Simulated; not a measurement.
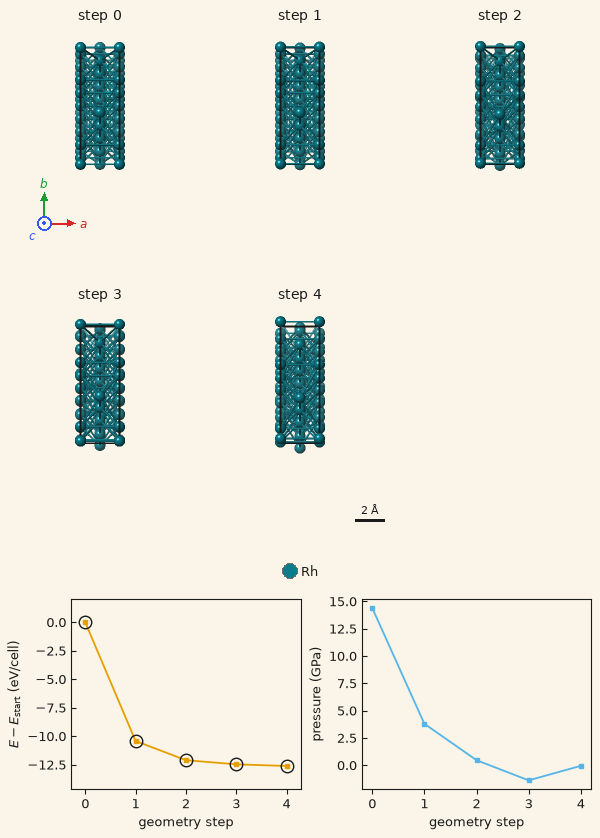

Frames of a relaxation of an interface cell of composition Rh, marked on the history of the run. The picture is a ball-and-stick view of the cell of the calculation, seen along the c axis.

Case: symmetric tilt boundary Sigma 9 (2 2 1), mirror on a plane, shift [0.5, 0].

Level of theory: DFT PBE, scalar-relativistic, plane waves, PAW.

The input:
```yaml
crystal:
  lattice:
    - [2.7082034566, 0.0, 0.0]
    - [0.0, 8.1246103697, 0.0]
    - [0.0, 0.0, 23.2798683476]
  atoms:
    - { symbol: Rh, position: [0.0, 0.0, 0.0] }
    - { symbol: Rh, position: [0.0, 0.4444444444, 0.0548396294] }
    - { symbol: Rh, position: [0.0, 0.8888888889, 0.1096792588] }
    - { symbol: Rh, position: [0.0, 0.2222222222, 0.274198147] }
    - { symbol: Rh, position: [0.0, 0.6666666667, 0.3290377764] }
    - { symbol: Rh, position: [0.5, 0.1666666667, 0.0822594441] }
    - { symbol: Rh, position: [0.5, 0.6111111111, 0.1370990735] }
    - { symbol: Rh, position: [0.5, 0.3888888889, 0.3564575911] }
    - { symbol: Rh, position: [0.5, 0.8333333333, 0.4112972205] }
    - { symbol: Rh, position: [0.5, 0.7222222222, 0.0274198147] }
    - { symbol: Rh, position: [0.5, 0.0555555556, 0.1919387029] }
    - { symbol: Rh, position: [0.5, 0.5, 0.2467783323] }
    - { symbol: Rh, position: [0.5, 0.9444444444, 0.3016179617] }
    - { symbol: Rh, position: [0.5, 0.2777777778, 0.4661368499] }
    - { symbol: Rh, position: [0.0, 0.3333333333, 0.1645188882] }
    - { symbol: Rh, position: [0.0, 0.7777777778, 0.2193585176] }
    - { symbol: Rh, position: [0.0, 0.1111111111, 0.3838774058] }
    - { symbol: Rh, position: [0.0, 0.5555555556, 0.4387170352] }
    - { symbol: Rh, position: [0.5, 0.4444444444, 0.9387170352] }
    - { symbol: Rh, position: [0.5, 0.8888888889, 0.8838774058] }
    - { symbol: Rh, position: [0.5, 0.2222222222, 0.7193585176] }
    - { symbol: Rh, position: [0.5, 0.6666666667, 0.6645188882] }
    - { symbol: Rh, position: [0.0, 0.1666666667, 0.9112972205] }
    - { symbol: Rh, position: [0.0, 0.6111111111, 0.8564575911] }
    - { symbol: Rh, position: [0.0, 0.3888888889, 0.6370990735] }
    - { symbol: Rh, position: [0.0, 0.8333333333, 0.5822594441] }
    - { symbol: Rh, position: [0.0, 0.7222222222, 0.9661368499] }
    - { symbol: Rh, position: [0.0, 0.0555555556, 0.8016179617] }
    - { symbol: Rh, position: [0.0, 0.5, 0.7467783323] }
    - { symbol: Rh, position: [0.0, 0.9444444444, 0.6919387029] }
    - { symbol: Rh, position: [0.0, 0.2777777778, 0.5274198147] }
    - { symbol: Rh, position: [0.5, 0.3333333333, 0.8290377764] }
    - { symbol: Rh, position: [0.5, 0.7777777778, 0.774198147] }
    - { symbol: Rh, position: [0.5, 0.1111111111, 0.6096792588] }
    - { symbol: Rh, position: [0.5, 0.5555555556, 0.5548396294] }
    - { symbol: Rh, position: [0.5, 1.0, 0.5] }
basis:
  ecutwfc: 420
kpoints:
  mp_grid: { grid: [12, 4, 2] }
hamiltonian:
  xc: pbe
scf:
  occupations: { method: gaussian, width: 0.1 }
output:
  forces: true
  stress: true
  eigenvalues: true
  populations: true
  write_density: true
  write_potential: true
  elf: true
  volumetric_format: npy
relax:
  adjacent_minimum: "off"
  f_tol: 0.02
  max_steps: 60
  cell: { fix: [a, b, alpha, beta, gamma], stress_tol: 0.1 }
```

Launched with:
```bash
dft run input.yaml --threads 4 --pin off --max-ram 11264MiB --backend cpu --events-out ev --progress --plain --runs-dir out
```

> What happens along the run?

The run was cut off at its time limit before the relaxation converged, so the last structure is only a point on the way. The largest moves relative to the cell, 0.53 Å, are those of Rh10 and Rh31. Rh31 goes roughly along [0 −3 1]. The drawn cell changes as follows: a unchanged at 2.708 Å, b unchanged at 8.125 Å, c 23.280 → 23.583 Å (+1.3 %); the volume changes by +1.3 %. Near-neighbour distances that change, for instance: Rh14–Rh36 2.391 → 3.216 Å, Rh10–Rh19 3.059 → 3.857 Å, Rh10–Rh27 1.967 → 2.545 Å, Rh17–Rh36 3.155 → 3.626 Å. Near contacts open: Rh14–Rh36 (2.39 → 3.22 Å), Rh1–Rh27 (2.39 → 3.22 Å). The energy falls by 12.605 eV per cell of the calculation in 4 geometry steps. Largest force component: 22 eV/Å at the start, 0.32 eV/Å at the end. The pressure goes from 14.41 to −0.05 GPa. From step 0 to 1: Rh atoms move most (0.20 Å), volume +0.8 %, energy −10.412 eV per cell of the calculation. From step 1 to 2: Rh atoms move most (0.20 Å), volume +0.5 %, energy −1.685 eV per cell of the calculation. From step 2 to 3: Rh atoms move most (0.20 Å), volume +0.6 %, energy −0.361 eV per cell of the calculation. From step 3 to 4: Rh atoms move most (0.20 Å), volume −0.6 %, energy −0.146 eV per cell of the calculation.

Run time: the PBE cell relaxation behind this (36 atoms in its input) was stopped at its time limit after 37 min of wall time on 4 threads of Intel Xeon at 2.7 GHz, with a peak memory of 7 GiB. The host was shared, so the time is rough. The program was a development build.
